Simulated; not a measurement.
**Single-point calculation of SiO2**

The run: single-point calculation of SiO2 (12 atoms in the cell). Method and program: DFT LDA, scalar-relativistic, plane waves, PAW, no spin polarisation.

The structure derives from a Materials Project entry. Figures and captions count atoms from 1; the log counts them from 0 in places.

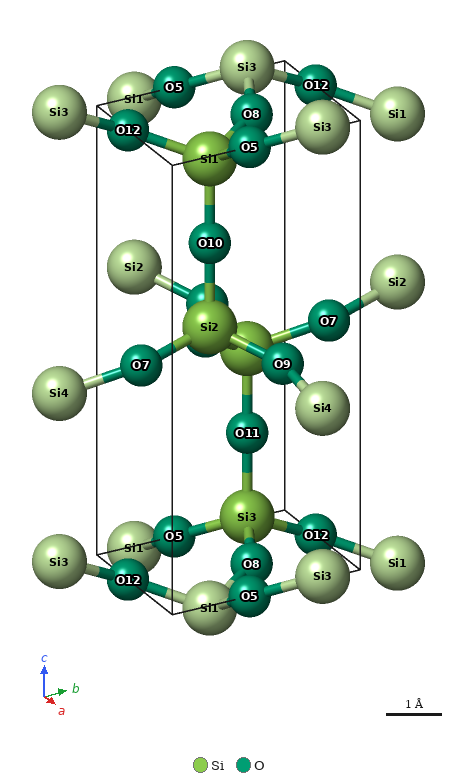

Figure 1. The input geometry (ball-and-stick view of the cell of the calculation, seen slightly off an axis; neighbours outside the cell are drawn fainter; atoms are numbered from 1 in the order of the input). An atom can appear more than once, as a periodic image. Near neighbours in the periodic cell (some may lie outside the picture): Si has 4 O at 1.60 to 1.61 Å; O has 2 Si at 1.60 to 1.61 Å.

### Input
```yaml
crystal:
  lattice:
    - [5.0150050748, 0.0, 0.0]
    - [-2.5075025374, 4.3431217949, 0.0]
    - [0.0, 0.0, 8.5394404508]
  atoms:
    - { symbol: Si, position: [0.6666666667, 0.3333333333, 0.9370470907] }
    - { symbol: Si, position: [0.6666666667, 0.3333333333, 0.5629529093] }
    - { symbol: Si, position: [0.3333333333, 0.6666666667, 0.0629529093] }
    - { symbol: Si, position: [0.3333333333, 0.6666666667, 0.4370470907] }
    - { symbol: O, position: [0.0, 0.4120635801, 0.0] }
    - { symbol: O, position: [0.4120635801, 0.4120635801, 0.5] }
    - { symbol: O, position: [0.5879364199, 0.0, 0.5] }
    - { symbol: O, position: [0.5879364199, 0.5879364199, 0.0] }
    - { symbol: O, position: [0.0, 0.5879364199, 0.5] }
    - { symbol: O, position: [0.6666666667, 0.3333333333, 0.75] }
    - { symbol: O, position: [0.3333333333, 0.6666666667, 0.25] }
    - { symbol: O, position: [0.4120635801, 0.0, 0.0] }
basis:
  ecutwfc: 420
kpoints:
  mp_grid: { grid: [6, 6, 4] }
hamiltonian:
  xc: lda
scf:
  occupations: { method: gaussian, width: 0.05 }
output:
  forces: true
  stress: true
  eigenvalues: true
  write_density: true
  write_potential: true
  elf: true
  volumetric_format: npy
```

Run as:
```bash
dft run input.yaml --threads 2 --pin off --max-ram 5120MiB --backend cpu --events-out ev --progress --plain --runs-dir out
```

### What the program printed
```
Engine: dft, x86_64-unknown-linux-gnu
Pseudopotentials: kind: paw
Pseudopotential: Si, paw, valence charge 4, recommended cutoff 420 eV (normal), Si.paw
Pseudopotential: O, paw, valence charge 6, recommended cutoff 420 eV (normal), O.paw
Functional definition: SPW92
  exchange = slater_x
  correlation = pw_c
Crystal: 12 atoms, lattice volume = 185.996 Å³
Basis set: ecut = 420 eV, 3671 PW (Γ)
Bands: 44, of which v1, the nominal top of the filled ones, is band 32 counted from 1 (31 counted from 0)
Symmetry: 12 space group operations
Space group: P6322 (ITA 182), of the structure as read, at distance tolerance 5.7e-5 Å
k-points: 21 of 144 (time reversal used)
Non-local potential: Si, projectors of the file, l = 0: 2, l = 1: 2, l = 2: 2
Non-local potential: O, projectors of the file, l = 0: 2, l = 1: 2, l = 2: 1
PAW form: soft (Blöchl's): semilocal exchange-correlation on the pseudo side does not see the compensation charge
PAW frozen core: Si, regenerated for the run's functional, and the local potential with it (the file was generated under x = pbe(κ = 0.804, μ = 0.2195149727645171), c = pbe(β = 0.06672455060314922))
PAW frozen core: O, regenerated for the run's functional, and the local potential with it (the file was generated under x = pbe(κ = 0.804, μ = 0.2195149727645171), c = pbe(β = 0.06672455060314922))
PAW one-centre angular grid: Si, 110 points (default); XC on 64 Gauss nodes
PAW one-centre angular grid: O, 110 points (default); XC on 64 Gauss nodes
Initial density: superposition of atomic densities (neutral atoms: chi_scale 0, normalization atom), corrected by the library's trained network
Initial wavefunctions: pseudopotential atomic-orbital guess
Functional: x = slater, c = lda
SCF iter   1: F=—  HF=-6890.748103 eV  |F-HF|=—  |Δ(HF+E_count)|=         —  Δρ=1.20e-2  dr2=2.38e-1  ethr=1.77e-3  ⟨swp⟩=7.2  Hψ=4886  notcnv=0  defer=34
preconditioner: auto → Resta (q_TF=auto, 2.284 Å⁻¹)  ε∞=2.8  [insulator: Δε(μ)=5.237 eV  Ē_g=16.271 eV  σ=0.050 eV  W_gap=1.00  n_scr=36 (ndim 8)  ℏωp=21.8 eV  f_vac=0.278  D(μ)=0.00/eV (n_scr^D=0)  ε∞_Penn≈2.8]
SCF iter   2: F=—  HF=-6890.680478 eV  |F-HF|=—  |Δ(HF+E_count)|=   6.76e-2  Δρ=3.21e-3  dr2=5.90e-3  ethr=3.72e-4  ⟨swp⟩=2.6  Hψ=1773  notcnv=0  defer=92
SCF iter   3: F=—  HF=-6890.678694 eV  |F-HF|=—  |Δ(HF+E_count)|=   1.78e-3  Δρ=1.40e-3  dr2=1.93e-3  ethr=9.22e-6  ⟨swp⟩=2.8  Hψ=1552  notcnv=0  defer=92
SCF iter   4: F=—  HF=-6890.678173 eV  |F-HF|=—  |Δ(HF+E_count)|=   5.22e-4  Δρ=6.11e-4  dr2=4.00e-4  ethr=3.01e-6  ⟨swp⟩=1.0  Hψ=832  notcnv=0  defer=92
SCF iter   5: F=—  HF=-6890.678061 eV  |F-HF|=—  |Δ(HF+E_count)|=   1.11e-4  Δρ=1.33e-4  dr2=2.27e-5  ethr=6.25e-7  ⟨swp⟩=1.0  Hψ=832  notcnv=0  defer=92
SCF iter   6: F=—  HF=-6890.677965 eV  |F-HF|=—  |Δ(HF+E_count)|=   9.64e-5  Δρ=3.66e-5  dr2=1.85e-6  ethr=3.55e-8  ⟨swp⟩=2.0  Hψ=1294  notcnv=0  defer=92
SCF iter   7: F=-6890.677965 eV  HF=-6890.677965 eV  |F-HF|=4.07e-8  |Δ(HF+E_count)|=   1.76e-7  Δρ=5.93e-6  dr2=4.67e-8  ethr=1.56e-10  ⟨swp⟩=15.4  Hψ=7566  notcnv=0
SCF 1 converged in 7 iterations: F = -6890.677965 eV  dr2 = 4.67e-8
  greatest PAW one-centre occupation: 0.857 electrons in one spin orbital (limit 2), on the O atom at site 7 (counted from 0), in its partial waves of l = 0
SCF converged after 7 iterations
Free energy (F): -6890.677965 eV
Harris-Foulkes:  -6890.677965 eV  (|F-HF|=4.07e-8)
Internal energy: -6890.677965 eV  (E = F + TS)
E sigma→0 (E₀):  -6890.677965 eV
Fermi energy:    3.191968 eV
--- Per-component energies (eV) ---
  E_band       = -414.866433
  E_kinetic    = 1604.002946
  E_local      = -4910.171910  (includes V_loc(G=0)·N_el)
  E_nonlocal   = 502.585049
  E_hartree    = 1823.519024
  E_xc         = -802.697036
  E_vxc        = -939.304183  (∫ρ·V_xc dr)
  E_paw        = -3133.106169  (= ΣΔE_a)
  E_vpaw       = -319.033188  (= ΣTr[D̂ρ^β])
  E_aug_tail   = 0.021407  (compensation charges beyond the density's cutoff)
  E_ewald      = -1975.943970
  E_core_change = 1.112695  (= ΣΔE_core)
  E_smearing   = -0.000000  (= −TS)
  E_closure    = -0.000000  (closes the sum)
  Σ components = -6890.677965   (vs F -6890.677965, Δ=0.00e0)
--- Forces (eV/Å), atoms counted from 1 ---
  atom   1  Si     0.00000000     0.00000000    -0.00002367
  atom   2  Si    -0.00000000     0.00000000     0.00002367
  atom   3  Si     0.00000000    -0.00000000     0.00002367
  atom   4  Si    -0.00000000    -0.00000000    -0.00002367
  atom   5  O      0.00033158    -0.00057431     0.00000000
  atom   6  O     -0.00033158    -0.00057431    -0.00000000
  atom   7  O      0.00066316     0.00000000    -0.00000000
  atom   8  O      0.00033158     0.00057431     0.00000000
  atom   9  O     -0.00033158     0.00057431     0.00000000
  atom  10  O     -0.00000000     0.00000000    -0.00000000
  atom  11  O      0.00000000    -0.00000000     0.00000000
  atom  12  O     -0.00066316     0.00000000     0.00000000
  max |Σ_I F_I| component: 4.50e-17 eV/Å
--- Stress (GPa, compression-positive) ---
       -0.031930       0.000000      -0.000000
        0.000000      -0.031930      -0.000000
       -0.000000      -0.000000      -0.020614
  P = ⅓ Tr σ = -0.0282 GPa (-0.282 kbar)
--- Band table (eV; the first three rows and the last of 21) ---
  k-point 0: bands = ["-18.7951", "-18.3807", "-17.3224", "-16.6351", "-16.6183", "-16.6183", "-16.6060", "-16.6060", "-9.3180", "-8.0306", "-6.1425", "-5.4090", "-5.3815", "-5.3815", "-5.1961", "-5.1961", "-2.6720", "-2.1887", "-2.1887", "-1.8309", "-1.8309", "-1.5789", "-1.4889", "-1.4889", "-1.4438", "-1.4438", "-0.3918", "-0.3607", "-0.3607", "-0.3356", "0.4203", "0.4203", "5.9003", "8.2319", "8.5497", "9.2382", "9.7399", "9.7399", "10.3512", "10.4394", "10.4394", "10.7683", "12.1836", "12.1836"]
  k-point 1: bands = ["-18.7502", "-18.4666", "-17.1991", "-16.7228", "-16.6180", "-16.6151", "-16.6093", "-16.6064", "-9.1658", "-8.2808", "-5.9706", "-5.4782", "-5.4198", "-5.2933", "-5.2876", "-5.1517", "-2.5249", "-2.1807", "-2.1251", "-1.9223", "-1.8958", "-1.7538", "-1.4805", "-1.4652", "-1.4493", "-1.4427", "-0.4022", "-0.3810", "-0.3423", "-0.0617", "0.1507", "0.4833", "6.1177", "7.4843", "9.2765", "9.4328", "9.4619", "9.8899", "10.2909", "10.2955", "10.5192", "11.0497", "11.7288", "12.1956"]
  k-point 2: bands = ["-18.6264", "-18.6264", "-16.9458", "-16.9458", "-16.6143", "-16.6143", "-16.6101", "-16.6101", "-8.7648", "-8.7648", "-5.6805", "-5.6805", "-5.3841", "-5.3841", "-5.1905", "-5.1905", "-2.1519", "-2.1519", "-2.0827", "-2.0827", "-2.0165", "-2.0165", "-1.4601", "-1.4601", "-1.4479", "-1.4479", "-0.3599", "-0.3599", "-0.1805", "-0.1805", "0.2897", "0.2897", "6.6944", "6.6944", "9.5306", "9.5306", "9.8637", "9.8637", "10.0544", "10.0544", "10.9251", "10.9251", "11.9153", "11.9153"]
  k-point 20: bands = ["-18.1004", "-18.1004", "-17.6069", "-17.6069", "-16.6632", "-16.6632", "-16.6471", "-16.6471", "-7.7867", "-7.7867", "-6.4859", "-6.4859", "-5.0038", "-5.0038", "-4.8036", "-4.8036", "-2.7192", "-2.7192", "-2.4522", "-2.4522", "-1.8698", "-1.8698", "-1.6807", "-1.6807", "-1.0029", "-1.0029", "-0.7804", "-0.7804", "-0.2511", "-0.2511", "-0.1013", "-0.1013", "8.9698", "8.9698", "9.1873", "9.1873", "9.2209", "9.2209", "10.5202", "10.5202", "10.7034", "10.7034", "11.1973", "11.1973"]
```

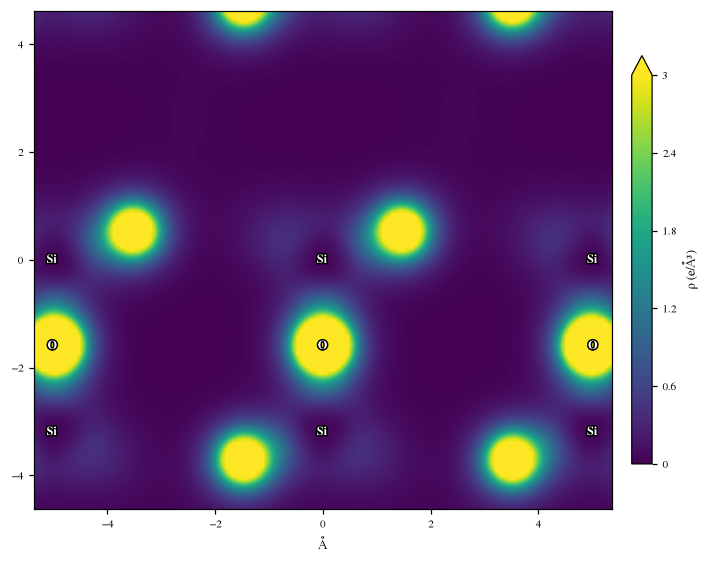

Figure 2. Valence charge density (pseudo) on the (100) plane of the conventional cell. Si–O (1.60 Å): the density is about 1.3 e/Å³ at the midpoint. The density dies away to nearly zero in the voids. In a PAW calculation such maps are meaningful between the atoms, not at the nuclei.

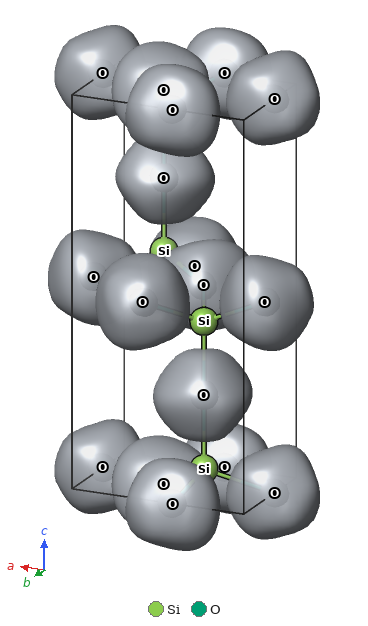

Figure 3. Isosurface of the electron localisation function at 0.6 (grey), seen at an oblique angle. Core shells and regions of very low density are left out. Sticks mark near contacts. The outline is the cell set on symmetry axes.

### Summary

```json
{"quantity": "outcome", "value": "converged"}
{"quantity": "space group (tolerance 0.01 Å)", "value": "P6₃22 (182)"}
{"quantity": "electrons treated", "value": "64"}
{"quantity": "free energy", "value": "−6890.6780 eV"}
{"quantity": "Fermi energy", "value": "3.192 eV"}
{"quantity": "gap on the k-point mesh", "value": "5.42 eV"}
{"quantity": "pressure", "value": "−0.03 GPa"}
{"quantity": "largest force (length of the vector)", "value": "0.001 eV/Å"}
{"quantity": "hardware", "value": "2 threads of Intel Xeon @ 2.50GHz (Skylake/Cascade Lake), 189 GiB of memory available, shared host"}
{"quantity": "wall time", "value": "16 s (CPU time 31 s)"}
{"quantity": "peak memory", "value": "0.47 GiB"}
```
